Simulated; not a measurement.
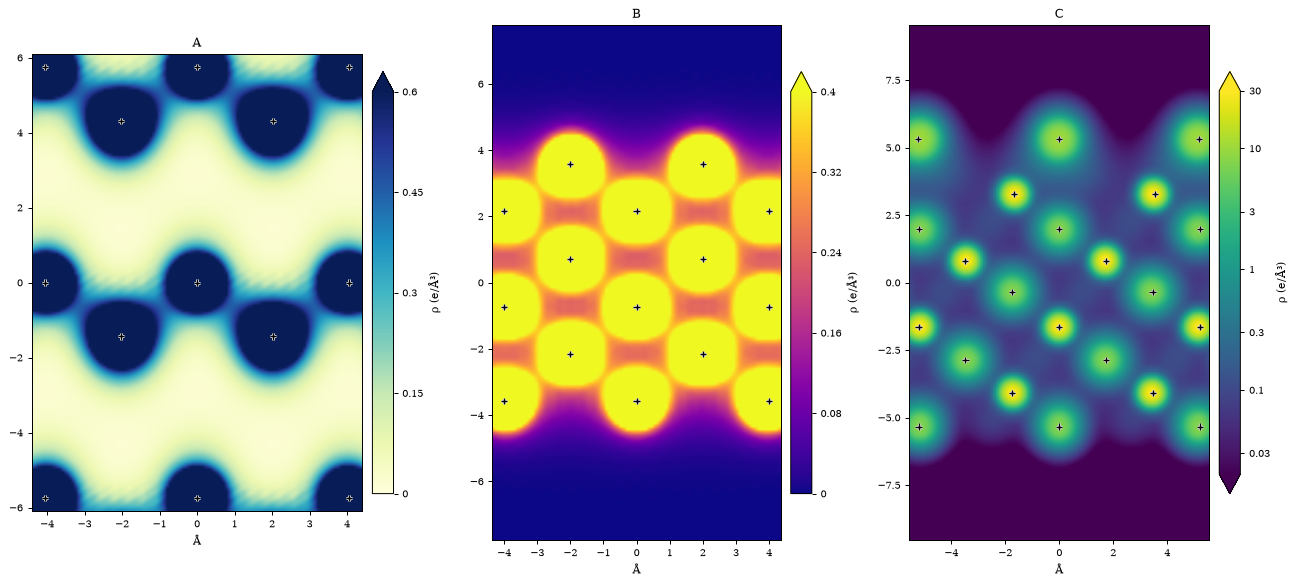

The valence pseudo-density of 3 systems, each on a plane through atoms (crosses mark nuclei in the plane).

Level of theory: DFT PBE, scalar-relativistic, plane waves, PAW.

System 1: GaAs, the (101̄) plane of the calculation cell. Space group F-43m.

```
Ga As
1.0
     0.00000    5.74538   -5.74538
     5.74538    5.74538    0.00000
     5.74538    0.00000   -5.74538
Ga As
8 8
Direct
  0.50000 0.50000 0.00000
  0.50000 0.00000 0.00000
  0.00000 0.50000 0.00000
  0.00000 0.00000 0.00000
  0.50000 0.50000 0.50000
  0.50000 0.00000 0.50000
  0.00000 0.50000 0.50000
  0.00000 0.00000 0.50000
  0.37500 0.37500 0.37500
  0.37500 0.87500 0.37500
  0.87500 0.37500 0.37500
  0.87500 0.87500 0.37500
  0.37500 0.37500 0.87500
  0.37500 0.87500 0.87500
  0.87500 0.37500 0.87500
  0.87500 0.87500 0.87500
```

System 2: Fe (slab), the (010) plane of the calculation cell, a cut from vacuum to vacuum. Spin-polarised.

```cif
data_structure
_symmetry_space_group_name_H-M 'P 1'
_symmetry_Int_Tables_number 1
_cell_length_a 4.0045
_cell_length_b 4.0045
_cell_length_c 24.0789
_cell_angle_alpha 90.000
_cell_angle_beta 90.000
_cell_angle_gamma 90.000
_cell_volume 386.12
loop_
_atom_site_label
_atom_site_type_symbol
_atom_site_fract_x
_atom_site_fract_y
_atom_site_fract_z
_atom_site_occupancy
Fe1 Fe 0.00000 0.50000 0.35301 1
Fe2 Fe 0.50000 0.00000 0.35301 1
Fe3 Fe 0.00000 0.00000 0.41180 1
Fe4 Fe 0.50000 0.50000 0.41180 1
Fe5 Fe 0.00000 0.50000 0.47060 1
Fe6 Fe 0.50000 0.00000 0.47060 1
Fe7 Fe 0.00000 0.00000 0.53106 1
Fe8 Fe 0.50000 0.50000 0.53106 1
Fe9 Fe 0.00000 0.50000 0.59143 1
Fe10 Fe 0.50000 0.00000 0.59143 1
Fe11 Fe 0.00000 0.00000 0.64959 1
Fe12 Fe 0.50000 0.50000 0.64959 1
```

System 3: Mg12RuO12 (slab), the (010) plane of the calculation cell, a cut from vacuum to vacuum. Relaxed with some atoms or directions held in place (force components of up to 1.6 eV/Å remain); spin-polarised.

### Which map belongs to which system?

Panel A is system 1, GaAs: the plane holds Ga and As. Ga–As (2.49 Å): ρ is about 0.47 e/Å³ halfway. Panel B is system 2, Fe: the plane holds Fe. Fe–Fe (2.45 Å): the density is about 0.36 e/Å³ at the midpoint. Panel C is system 3, Mg12RuO12: the plane holds O, Mg and Ru. Mg–O (2.08 Å): ρ at the midpoint is about 0.36 e/Å³.

Wall-clock times: PBE single point (16 atoms), 7.9 s on 2 threads; PBE relaxation (2 runs, 12 to 25 atoms), 85 s to 17 min each on 4 threads. They ran on AMD EPYC 7R43 (Zen 3) or Intel Xeon 6975P-C (Granite Rapids). Launch command of the longest: `dft run input.yaml --threads 4 --pin off --max-ram 10240MiB --backend cpu --events-out ev --progress --plain --runs-dir out`. Each time covers all that its run computed. The hosts were shared, and the program was a development build.
